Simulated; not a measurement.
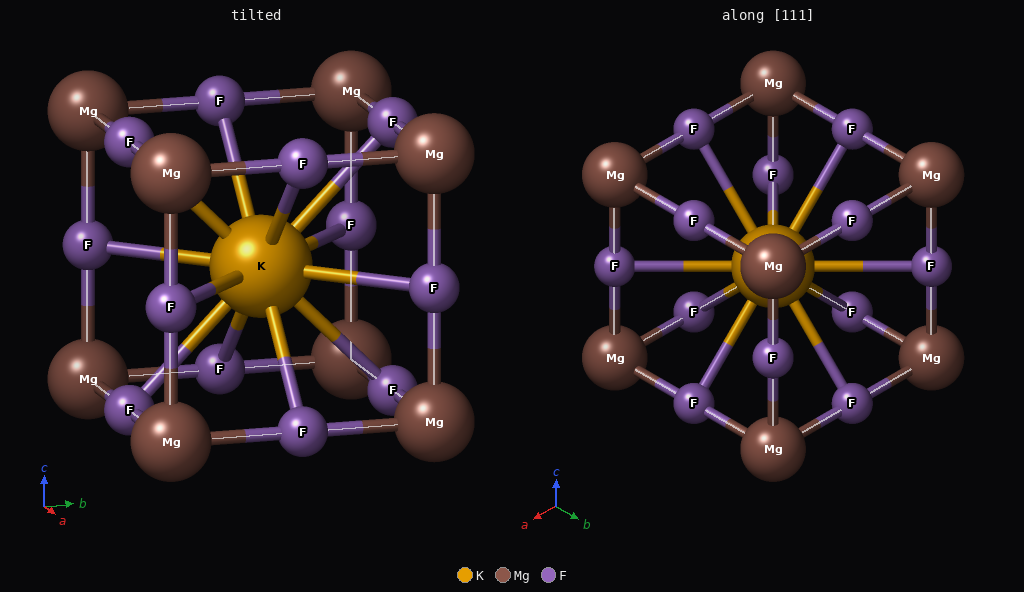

This ball-and-stick model is shown slightly off an axis and along [111]. Thin lines show the conventional unit cell, with boundary atoms drawn in all their periodic places.

- Chemical formula KMgF3.
- The structure has Pm-3m (No. 221) symmetry and a primitive cubic lattice.
- The arrangement is known as cubic perovskite.
- With Z = 1, the cell contains 1 K, 1 Mg, 3 F.
- K is linked to twelve F in a cuboctahedral arrangement. The neighbours of Mg are six F in an octahedral arrangement. About every F there are four K and two Mg in a distorted octahedral arrangement.
- The bonds build a three-dimensional framework.

Provenance: a structure as deposited in the Crystallography Open Database, scaled to 101.1 % of the listed volume. The atoms were relaxed in a fixed cell with DFT, PAW plane waves, LDA.

At this level of theory the cell isn't at rest (stretched, at -5 GPa), so its distances can differ from those at equilibrium, the more so the softer the solid.

Run time: the run behind this (5 atoms in its input) needed 10 s (wall time) on 2 threads of Intel Xeon Platinum 8488C (Sapphire Rapids). The host was shared, so the time is rough. The program was a development build.
